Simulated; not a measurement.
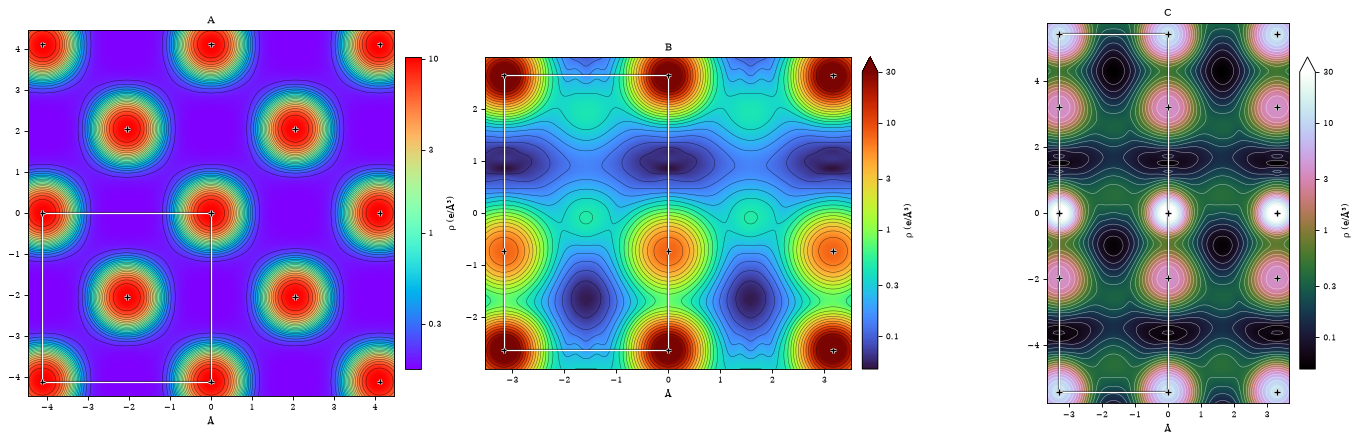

The valence pseudo-density of 3 systems, each on a plane through atoms (crosses mark nuclei in the plane).

Computed with DFT PBE, scalar-relativistic, plane waves, PAW.

System 1: InGa3N4, the (010) plane of the conventional cell. Space group P3m1; a cell that goes back to a database of computed crystals (as listed there, or changed since), not necessarily the ambient phase.

```yaml
crystal:
  lattice:
    - [3.30561, 0.00000, 0.00000]
    - [-1.65280, 2.86274, 0.00000]
    - [0.00000, 0.00000, 10.82516]
  atoms:
    - { symbol: In, position: [0.00000, 0.00000, 0.99853] }
    - { symbol: Ga, position: [0.66667, 0.33333, 0.25949] }
    - { symbol: Ga, position: [0.66667, 0.33333, 0.73801] }
    - { symbol: Ga, position: [0.00000, 0.00000, 0.49822] }
    - { symbol: N, position: [0.66667, 0.33333, 0.07996] }
    - { symbol: N, position: [0.66667, 0.33333, 0.55597] }
    - { symbol: N, position: [0.00000, 0.00000, 0.31644] }
    - { symbol: N, position: [0.00000, 0.00000, 0.79518] }
```

System 2: Ti, the (100) plane of the conventional cell. Space group Fm-3m; computed without spin polarisation.

System 3: CoO, the (100) plane of the cell of the magnetic structure. Space group P6₃mc; a cell that goes back to a database of computed crystals (as listed there, or changed since), not necessarily the ambient phase; spin-polarised.

```
Co O
1.0
     3.16739    0.00000    0.00000
    -1.58369    2.74304    0.00000
     0.00000    0.00000    5.28850
Co O
2 2
Direct
  0.00000 0.00000 0.00714
  0.33333 0.66667 0.50714
  0.00000 0.00000 0.36786
  0.33333 0.66667 0.86786
```

Match each panel to its system.

Panel A is system 2, Ti: the plane holds Ti. Ti–Ti (2.91 Å): ρ is about 0.19 e/Å³ halfway. Panel B is system 3, CoO: the plane holds Co and O. Co–O (1.91 Å): ρ is about 0.77 e/Å³ halfway. Panel C is system 1, InGa3N4: the plane holds In, Ga and N. Ga–N (1.97 Å): ρ at the midpoint is about 0.71 e/Å³.

Wall-clock times: PBE single point (8 atoms), 34 s on 2 threads; PBE cell relaxation (2 runs), 13 s to 9.8 min each on one thread. They ran on various AMD EPYC, Arm Neoverse and Intel Xeon processors. Launch command of the longest: `dft run input.yaml --threads 1 --pin off --max-ram 2560MiB --backend cpu --events-out ev --progress --plain --runs-dir out`. The times give a sense of scale, and aren't a controlled comparison. The hosts were shared, so the times are rough. The program was a development build.
